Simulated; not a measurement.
Run report: Ge, geometry relaxation

The run: geometry relaxation of Ge (Fd-3m, 2 atoms in the cell). Method and program: DFT LDA, scalar-relativistic, plane waves, PAW, PAW set soft_1, no spin polarisation.

The structure derives from an entry of the Crystallography Open Database. Figures and captions count atoms from 1; the log counts them from 0 in places.

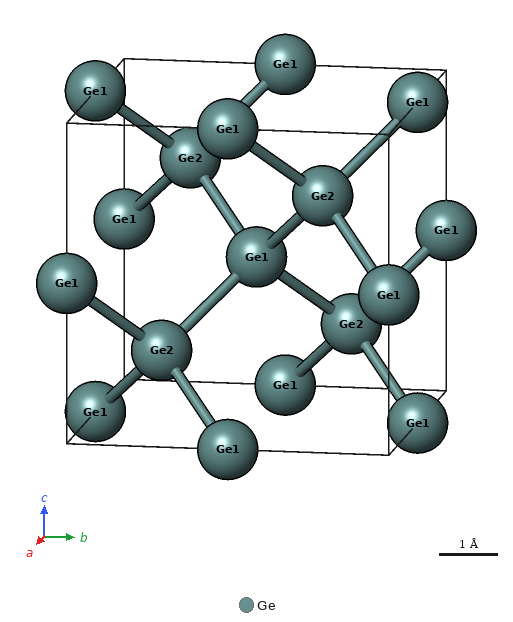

**Figure 1.** The input geometry (ball-and-stick view of the cell 4 times as large as that of the calculation, set on its symmetry axes, seen slightly off an axis; atoms are numbered from 1 in the order of the input). An atom can appear more than once, as a periodic image. Near neighbours in the periodic cell (some may lie outside the picture): Ge has 4 Ge at 2.45 Å.

## Summary

```json
{"quantity": "outcome", "value": "converged"}
{"quantity": "space group (tolerance 0.01 Å)", "value": "Fd-3m (227)"}
{"quantity": "electrons treated", "value": "28"}
{"quantity": "free energy", "value": "−8431.4546 eV"}
{"quantity": "Fermi energy", "value": "8.512 eV"}
{"quantity": "gap on the k-point mesh", "value": "none (metallic)"}
{"quantity": "pressure", "value": "0.01 GPa"}
{"quantity": "final volume", "value": "44.41 Å³"}
{"quantity": "largest force (length of the vector) at the end", "value": "under 0.001 eV/Å"}
{"quantity": "final cell", "value": "a = 3.975 Å, b = 3.975 Å, c = 3.975 Å, α = 60.00°, β = 60.00°, γ = 60.00°"}
{"quantity": "hardware", "value": "2 threads of Arm Neoverse V1, 24 GiB of memory available, shared host"}
{"quantity": "wall time", "value": "11 s (CPU time 21 s)"}
{"quantity": "peak memory", "value": "0.36 GiB"}
```

## Notes

Warnings of the run: the PAW datasets were made with another functional.

## Input
```yaml
crystal:
  lattice:
    - [0.0, 2.82877, 2.82877]
    - [2.82877, 0.0, 2.82877]
    - [2.82877, 2.82877, 0.0]
  atoms:
    - { symbol: Ge, position: [0.5, 0.5, 0.5] }
    - { symbol: Ge, position: [0.75, 0.75, 0.75] }
basis:
  ecutwfc: 420
kpoints:
  mp_grid: { grid: [14, 14, 14] }
hamiltonian:
  xc: lda
  pseudopotentials: { kind: paw, paw: { folder: soft_1 } }
scf:
  occupations: { method: gaussian, width: 0.1 }
output:
  forces: true
  stress: true
  eigenvalues: true
  write_density: true
  write_potential: true
  elf: true
  volumetric_format: npy
relax:
  adjacent_minimum: "off"
  f_tol: 0.005
  max_steps: 80
  cell: { stress_tol: 0.05 }
```

Launch command:
```bash
dft run input.yaml --threads 2 --pin off --max-ram 6144MiB --backend cpu --events-out ev --progress --plain --runs-dir out
```

## Output
```
Warning: [file] the record states the generating functional pbe (its physics header spells it `PBE`), which answers neither for hamiltonian.xc's functional nor for the lda family's — results may be inconsistent (PPs are generated against a specific XC)
Engine: dft, aarch64-unknown-linux-gnu
Pseudopotentials: kind: paw
Pseudopotential: Ge, paw, valence charge 14, recommended cutoff 420 eV (normal), [file]
Functional definition: SPW92
  exchange = slater_x
  correlation = pw_c
Crystal: 2 atoms, lattice volume = 45.271 Å³
Basis set: ecut = 420 eV, 893 PW (Γ)
Bands: 18, of which v1, the nominal top of the filled ones, is band 14 counted from 1 (13 counted from 0)
Symmetry: 48 space group operations
Space group: Fd-3m (ITA 227), of the structure as read, at distance tolerance 3.6e-5 Å
k-points: 104 of 2744
Non-local potential: Ge, projectors of the file, l = 0: 2, l = 1: 2, l = 2: 3, l = 3: 1
PAW form: soft (Blöchl's): semilocal exchange-correlation on the pseudo side does not see the compensation charge
PAW frozen core: Ge, regenerated for the run's functional, and the local potential with it (the file was generated under x = pbe(κ = 0.804, μ = 0.2195149727645171), c = pbe(β = 0.06672455060314922))
PAW one-centre angular grid: Ge, 590 points (default); XC on 64 Gauss nodes
Initial density: superposition of atomic densities (chi_scale 0.1, normalization cell)
Initial wavefunctions: pseudopotential atomic-orbital guess
Functional: x = slater, c = lda
SCF iter   1: F=—  HF=-8431.583412 eV  |F-HF|=—  |Δ(HF+E_count)|=         —  Δρ=3.46e-2  dr2=4.97e-1  ethr=3.10e-3  ⟨swp⟩=5.6  Hψ=8832  notcnv=0
preconditioner: auto → none  [insulator: Δε(μ)=0.189 eV  Ē_g=23.401 eV  σ=0.100 eV  W_gap=0.71  n_scr=14 (ndim 8)  ℏωp=29.2 eV  f_vac=0.000  D(μ)=0.02/eV (n_scr^D=0)  ε∞_Penn≈2.6]
SCF iter   2: F=—  HF=-8431.465447 eV  |F-HF|=—  |Δ(HF+E_count)|=   1.18e-1  Δρ=1.57e-2  dr2=8.10e-2  ethr=1.77e-3  ⟨swp⟩=2.0  Hψ=3115  notcnv=0
SCF iter   3: F=—  HF=-8431.451041 eV  |F-HF|=—  |Δ(HF+E_count)|=   1.44e-2  Δρ=2.20e-3  dr2=5.59e-4  ethr=2.89e-4  ⟨swp⟩=2.0  Hψ=2703  notcnv=0
SCF iter   4: F=—  HF=-8431.451236 eV  |F-HF|=—  |Δ(HF+E_count)|=   1.95e-4  Δρ=4.87e-4  dr2=8.32e-5  ethr=2.00e-6  ⟨swp⟩=2.0  Hψ=3071  notcnv=0
SCF iter   5: F=—  HF=-8431.451013 eV  |F-HF|=—  |Δ(HF+E_count)|=   2.23e-4  Δρ=5.67e-5  dr2=7.63e-7  ethr=2.97e-7  ⟨swp⟩=2.0  Hψ=3331  notcnv=0
SCF iter   6: F=—  HF=-8431.451010 eV  |F-HF|=—  |Δ(HF+E_count)|=   3.09e-6  Δρ=3.70e-5  dr2=3.07e-7  ethr=3.57e-10  ⟨swp⟩=9.5  Hψ=16020  notcnv=0
SCF iter   7: F=-8431.451010 eV  HF=-8431.451010 eV  |F-HF|=1.15e-8  |Δ(HF+E_count)|=   3.22e-7  Δρ=4.72e-6  dr2=4.39e-9  ethr=3.57e-10  ⟨swp⟩=6.0  Hψ=11438  notcnv=0
SCF 1 converged in 7 iterations: F = -8431.451010 eV  dr2 = 4.39e-9
  greatest PAW one-centre occupation: 0.998 electrons in one spin orbital (limit 2), on the Ge atom at site 1 (counted from 0), in its partial waves of l = 2
relax step   1: F+E_penalty+E_count = -8431.45100992 eV  Δ(F+E_penalty+E_count) = +0.000e0 eV  max|allowed force component| = 1.966e-17 eV/Å  Δτ_max = 0.0000 Å  P = -1.306 GPa  Ω = 45.271 Å³  (7 SCF iters, dr2 threshold 1.00e-7 eV, accepted)
Crystal: 2 atoms, lattice volume = 44.577 Å³
Initial density: handed on by an earlier stage of this run
Initial wavefunctions: those handed on with the density
iter 1 solved again at ethr=1.24e-6 eV; its pass at ethr=3.10e-3 eV (dr2=3.48e-4 eV) is discarded
SCF iter   1: F=—  HF=-8431.454648 eV  |F-HF|=—  |Δ(HF+E_count)|=         —  Δρ=7.74e-4  dr2=3.28e-4  ethr=1.24e-6  ⟨swp⟩=2.0  Hψ=10737  notcnv=0
preconditioner: auto → Kerker (q_TF=auto, 2.525 Å⁻¹)  [metal: Δε(μ)=0.099 eV  Ē_g=23.562 eV  σ=0.100 eV  W_gap=0.48  n_scr=14 (ndim 8)  ℏωp=29.4 eV  f_vac=0.055  D(μ)=0.04/eV (n_scr^D=0)]
SCF iter   2: F=—  HF=-8431.454603 eV  |F-HF|=—  |Δ(HF+E_count)|=   4.53e-5  Δρ=5.22e-4  dr2=1.72e-4  ethr=1.17e-6  ⟨swp⟩=1.0  Hψ=1872  notcnv=0
SCF iter   3: F=—  HF=-8431.454566 eV  |F-HF|=—  |Δ(HF+E_count)|=   3.69e-5  Δρ=1.33e-4  dr2=1.41e-5  ethr=6.15e-7  ⟨swp⟩=2.3  Hψ=2266  notcnv=0
SCF iter   4: F=—  HF=-8431.454562 eV  |F-HF|=—  |Δ(HF+E_count)|=   3.96e-6  Δρ=8.42e-5  dr2=3.25e-6  ethr=5.05e-8  ⟨swp⟩=2.0  Hψ=3329  notcnv=0
SCF iter   5: F=-8431.454563 eV  HF=-8431.454563 eV  |F-HF|=1.03e-8  |Δ(HF+E_count)|=   7.91e-7  Δρ=1.36e-5  dr2=7.66e-8  ethr=7.14e-10  ⟨swp⟩=6.3  Hψ=12149  notcnv=0
SCF 2 converged in 5 iterations: F = -8431.454563 eV  dr2 = 7.66e-8
relax step   2: F+E_penalty+E_count = -8431.45456268 eV  Δ(F+E_penalty+E_count) = -3.553e-3 eV  max|allowed force component| = 1.850e-17 eV/Å  Δτ_max = 0.0000 Å  P = -0.257 GPa  Ω = 44.577 Å³  energy of the carried Pulay correction = +1.338e-4 eV  (5 SCF iters, dr2 threshold 2.00e-7 eV, accepted)
Crystal: 2 atoms, lattice volume = 44.410 Å³
iter 1 solved again at ethr=8.32e-8 eV; its pass at ethr=3.10e-3 eV (dr2=2.33e-5 eV) is discarded
SCF iter   1: F=—  HF=-8431.454730 eV  |F-HF|=—  |Δ(HF+E_count)|=         —  Δρ=1.91e-4  dr2=2.10e-5  ethr=8.32e-8  ⟨swp⟩=2.0  Hψ=10513  notcnv=0
preconditioner: auto → none  [insulator: Δε(μ)=0.108 eV  Ē_g=23.575 eV  σ=0.100 eV  W_gap=0.52  n_scr=14 (ndim 8)  ℏωp=29.5 eV  f_vac=0.058  D(μ)=0.04/eV (n_scr^D=0)  ε∞_Penn≈2.6]
SCF iter   2: F=—  HF=-8431.454725 eV  |F-HF|=—  |Δ(HF+E_count)|=   5.14e-6  Δρ=8.35e-5  dr2=3.15e-6  ethr=7.52e-8  ⟨swp⟩=1.7  Hψ=1993  notcnv=0
SCF iter   3: F=-8431.454725 eV  HF=-8431.454725 eV  |F-HF|=1.03e-7  |Δ(HF+E_count)|=   3.60e-7  Δρ=2.13e-5  dr2=6.34e-8  ethr=5.88e-10  ⟨swp⟩=6.2  Hψ=12134  notcnv=0
SCF 3 converged in 3 iterations: F = -8431.454725 eV  dr2 = 6.34e-8
relax step   3: F+E_penalty+E_count = -8431.45472465 eV  Δ(F+E_penalty+E_count) = -1.620e-4 eV  max|allowed force component| = 4.163e-17 eV/Å  Δτ_max = 0.0000 Å  P = +0.009 GPa  Ω = 44.410 Å³  energy of the carried Pulay correction = +1.663e-4 eV  (3 SCF iters, dr2 threshold 1.65e-7 eV, accepted)
Initial wavefunctions: pseudopotential atomic-orbital guess (no wavefunctions were taken with the density)
iter 1 solved again at ethr=2.02e-7 eV; its pass at ethr=3.10e-3 eV (dr2=5.66e-5 eV) is discarded
SCF iter   1: F=—  HF=-8431.454557 eV  |F-HF|=—  |Δ(HF+E_count)|=         —  Δρ=2.23e-5  dr2=4.94e-8  ethr=2.02e-7  ⟨swp⟩=2.4  Hψ=12985  notcnv=0
preconditioner: auto → none  [insulator: Δε(μ)=0.107 eV  Ē_g=23.574 eV  σ=0.100 eV  W_gap=0.52  n_scr=14 (ndim 8)  ℏωp=29.5 eV  f_vac=0.059  D(μ)=0.04/eV (n_scr^D=0)  ε∞_Penn≈2.6]
SCF iter   2: F=—  HF=-8431.454558 eV  |F-HF|=—  |Δ(HF+E_count)|=   8.52e-7  Δρ=1.03e-5  dr2=2.17e-8  ethr=1.76e-10  ⟨swp⟩=2.0  Hψ=3333  notcnv=0
SCF iter   3: F=—  HF=-8431.454558 eV  |F-HF|=—  |Δ(HF+E_count)|=   2.54e-9  Δρ=4.64e-6  dr2=3.08e-9  ethr=7.76e-11  ⟨swp⟩=2.8  Hψ=3507  notcnv=0
SCF iter   4: F=—  HF=-8431.454558 eV  |F-HF|=—  |Δ(HF+E_count)|=  5.24e-10  Δρ=4.36e-7  dr2=3.31e-11  ethr=1.10e-11  ⟨swp⟩=2.8  Hψ=3461  notcnv=0
SCF iter   5: F=-8431.454558 eV  HF=-8431.454558 eV  |F-HF|=1.82e-12  |Δ(HF+E_count)|=  1.46e-11  Δρ=3.65e-8  dr2=2.00e-13  ethr=1.00e-12  ⟨swp⟩=5.0  Hψ=7054  notcnv=0
SCF 4 converged in 5 iterations: F = -8431.454558 eV  dr2 = 2.00e-13
relax step   4: F+E_penalty+E_count = -8431.45455761 eV  Δ(F+E_penalty+E_count) = +1.670e-4 eV  max|allowed force component| = 3.701e-17 eV/Å  Δτ_max = 0.0000 Å  P = +0.008 GPa  Ω = 44.410 Å³  stress off target by 7.91e-3 GPa  SCF on the basis re-selected at this cell (its energy is not comparable with the rows above)  (5 SCF iters)
```

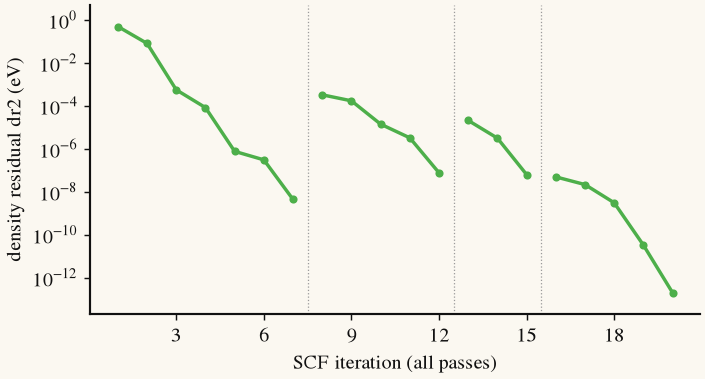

**Figure 2.** Convergence of the self-consistent field: density residual dr2 against the SCF iteration. The dotted lines part the SCF passes of the relaxation: geometry steps, rejected trials and re-solves on a re-selected basis. The passes take 7, 5, 3 and 5 iterations.

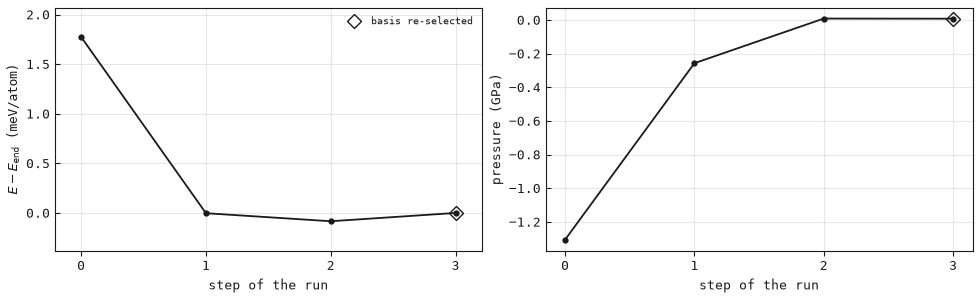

**Figure 3.** Progress of the relaxation, step by step (the first geometry is step 0 here and step 1 in the log).

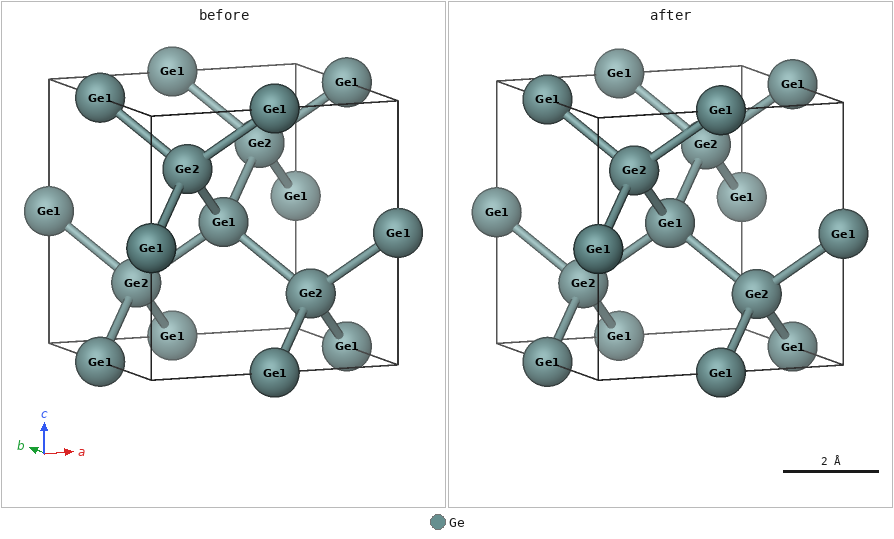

**Figure 4.** Before (left) and after (right) the relaxation, at one scale (ball-and-stick view of the cell 4 times as large as that of the calculation, set on its symmetry axes, seen slightly off an axis). After 2 geometry steps the energy has fallen by 1.9 meV per atom. All forces vanish by symmetry, so only the cell relaxes. Pressure: −1.31 GPa at the start and 0.01 GPa at the end. The atoms keep their places relative to the cell (all moves are under 0.005 Å). The volume changes by −1.9 %, with a = b = c 5.658 → 5.621 Å (−0.6 %). Distances before and after: Ge1–Ge2 2.450 → 2.434 Å. The space group stays Fd-3m (No. 227). A last SCF at the same geometry on a re-selected plane-wave basis shifts the energy by +0.1 meV per atom. (Atoms are counted from 1 in the order of the input.)

```
basis re-selected at this cell: Δ(F+E_penalty+E_count) = +1.670e-4 eV, ΔP = -0.001 GPa vs the last step (what re-selecting the basis moved, of the pressure what is left beyond the Pulay correction that the steps carried, after the strain that the cell walked since its last selection, with what the two solves' SCF thresholds leave and, on support functions, any second-order correction that the steps lacked; it is no measure of the basis error at this ecutwfc). This SCF's stress stands 7.91e-3 GPa from its target on what of the cell is left free (relax.cell.stress_tol is 5.00e-2 GPa) and its largest allowed force component is 3.70e-17 eV/Å (relax.f_tol is 5.00e-3 eV/Å): within both
SCF converged after 5 iterations
Free energy (F): -8431.454558 eV
Harris-Foulkes:  -8431.454558 eV  (|F-HF|=1.82e-12)
Internal energy: -8431.454346 eV  (E = F + TS)
E sigma→0 (E₀):  -8431.454452 eV
Entropy (-TS):   -0.000211 eV (-0.106 meV/atom)
Fermi energy:    8.511977 eV
--- Per-component energies (eV) ---
  E_band       = -305.035888
  E_kinetic    = 187.155304
  E_local      = -4483.570405  (includes V_loc(G=0)·N_el)
  E_nonlocal   = 442.109603
  E_hartree    = 2135.897393
  E_xc         = -143.191272
  E_vxc        = -131.725106  (∫ρ·V_xc dr)
  E_paw        = -3869.139426  (= ΣΔE_a)
  E_vpaw       = -590.800072  (= ΣTr[D̂ρ^β])
  E_aug_tail   = 0.000030  (compensation charges beyond the density's cutoff)
  E_ewald      = -2704.532227
  E_core_change = 3.816653  (= ΣΔE_core)
  E_smearing   = -0.000211  (= −TS)
  E_closure    = 0.000000  (closes the sum)
  Σ components = -8431.454558   (vs F -8431.454558, Δ=0.00e0)
--- Forces (eV/Å), atoms counted from 1 ---
  atom   1  Ge    -0.00000000    -0.00000000    -0.00000000
  atom   2  Ge    -0.00000000     0.00000000    -0.00000000
  max |Σ_I F_I| component: 1.11e-16 eV/Å
--- Stress (GPa, compression-positive) ---
        0.007908      -0.000000      -0.000000
       -0.000000       0.007908       0.000000
       -0.000000      -0.000000       0.007908
  P = ⅓ Tr σ = 0.0079 GPa (0.079 kbar)
--- Band table (eV; the first three rows and the last of 104) ---
  k-point 0: bands = ["-16.4916", "-16.4916", "-16.4916", "-16.4543", "-16.4543", "-16.2322", "-16.2322", "-16.2322", "-16.2185", "-16.2185", "-4.4755", "8.4767", "8.4858", "8.4858", "8.4858", "11.0224", "11.0224", "11.0224"]
  k-point 1: bands = ["-16.4951", "-16.4951", "-16.4907", "-16.4496", "-16.4496", "-16.2380", "-16.2380", "-16.2333", "-16.2134", "-16.2134", "-4.4121", "7.1505", "8.3562", "8.3562", "9.3625", "11.1943", "11.1943", "11.3005"]
  k-point 2: bands = ["-16.5019", "-16.5019", "-16.4882", "-16.4396", "-16.4396", "-16.2473", "-16.2473", "-16.2362", "-16.2058", "-16.2058", "-4.2234", "5.7292", "8.0610", "8.0610", "9.4592", "11.5857", "11.5857", "12.2359"]
  k-point 103: bands = ["-16.5410", "-16.5410", "-16.3960", "-16.3960", "-16.3406", "-16.3406", "-16.3061", "-16.3061", "-16.1625", "-16.1625", "-0.4280", "-0.4280", "4.5127", "4.5127", "12.1310", "12.1310", "13.8650", "13.8650"]
--- Relaxed structure (3 steps of the walk, 3 accepted, 1 SCFs on fresh bases) ---
  F+E_penalty+E_count = -8431.45455761 eV   max|allowed force component| = 3.701e-17 eV/Å   (the final SCF, on the basis selected at the relaxed cell)
  cell:  # Å, volume = 44.4098 Å³
    - [-7.260905146876216e-34, 2.810712392671893, 2.810712392671893]
    - [2.810712392671893, 1.6360921136875684e-33, 2.810712392671893]
    - [2.810712392671893, 2.810712392671893, 1.0373858998223366e-33]
  atoms:
    - { symbol: Ge, position: [0.49999999999999994, 0.49999999999999994, 0.49999999999999994] }
    - { symbol: Ge, position: [0.7499999999999999, 0.7499999999999999, 0.7499999999999999] }
```

## Trajectory as extended XYZ (Å, eV, eV/Å), 4 frames, from step=1 to step=4
```
2
Lattice="0.0000 2.8288 2.8288 2.8288 0.0000 2.8288 2.8288 2.8288 0.0000" Properties=species:S:1:pos:R:3:forces:R:3 step=1 energy=-8431.45101 pressure_GPa=-1.31
Ge    2.8288    2.8288    2.8288    0.0000   0.0000   0.0000
Ge    4.2432    4.2432    4.2432    0.0000   0.0000   0.0000
2
Lattice="0.0000 2.8142 2.8142 2.8142 0.0000 2.8142 2.8142 2.8142 0.0000" Properties=species:S:1:pos:R:3:forces:R:3 step=2 energy=-8431.45456 pressure_GPa=-0.26
Ge    2.8142    2.8142    2.8142    0.0000   0.0000   0.0000
Ge    4.2213    4.2213    4.2213    0.0000   0.0000   0.0000
2
Lattice="0.0000 2.8107 2.8107 2.8107 0.0000 2.8107 2.8107 2.8107 0.0000" Properties=species:S:1:pos:R:3:forces:R:3 step=3 energy=-8431.45472 pressure_GPa=0.01
Ge    2.8107    2.8107    2.8107    0.0000   0.0000   0.0000
Ge    4.2161    4.2161    4.2161    0.0000   0.0000   0.0000
2
Lattice="0.0000 2.8107 2.8107 2.8107 0.0000 2.8107 2.8107 2.8107 0.0000" Properties=species:S:1:pos:R:3:forces:R:3 step=4 energy=-8431.45456 pressure_GPa=0.01
Ge    2.8107    2.8107    2.8107    0.0000   0.0000   0.0000
Ge    4.2161    4.2161    4.2161    0.0000   0.0000   0.0000
```

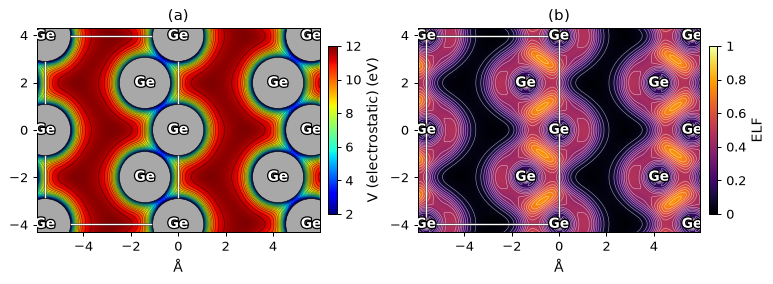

**Figure 5.** (a) electrostatic potential energy of an electron; (b) ELF on the (101) plane of the conventional cell. Grey discs, where drawn, cover atomic cores. The section cuts through Ge sites. Ge–Ge (2.43 Å): the ELF peaks at about 0.75 between the atoms, which marks a shared electron pair. The strong features right at Ge lie inside the PAW spheres (semicore, d or f shells) and say nothing about bonding. Outside the cores the potential energy rises away from the atoms and is highest about 2.4 Å from the nearest atoms; outside the discs it spans about 10 eV, and its zero is arbitrary. In a PAW calculation such maps are meaningful between the atoms, not at the nuclei.

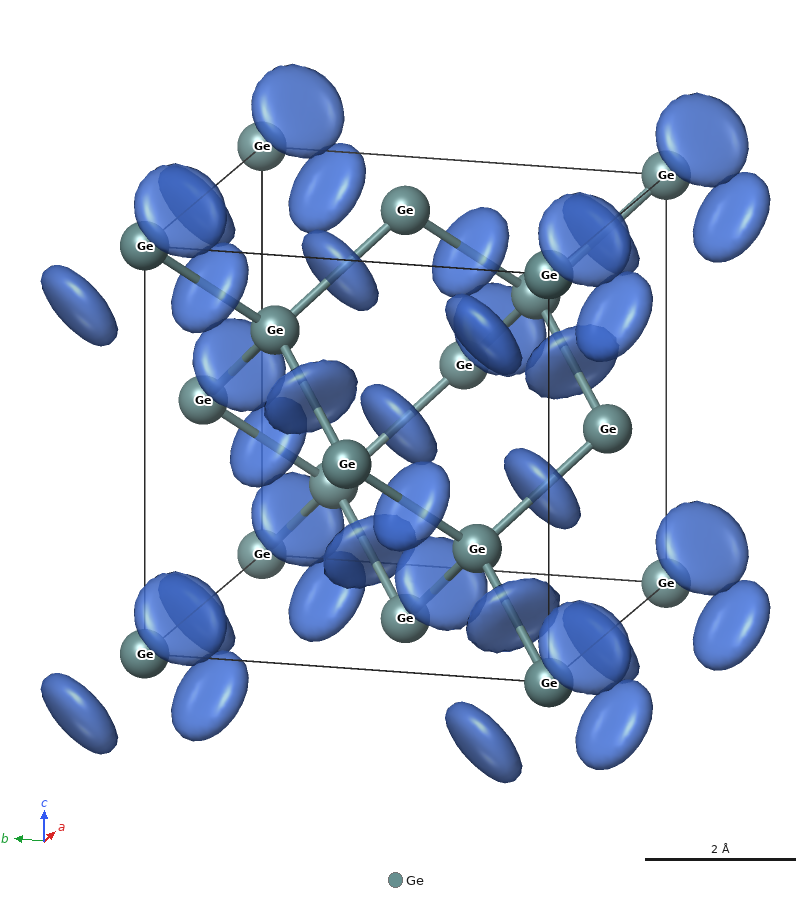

**Figure 6.** Isosurface of the ELF at 0.65 (blue), seen at an oblique angle. Core shells and regions of very low density are left out. Sticks mark near contacts. The outline is the cell set on symmetry axes. The ELF exceeds this value in 16 regions between bonded Ge–Ge atoms (shared pairs), counted in one cell of 8 atoms. 
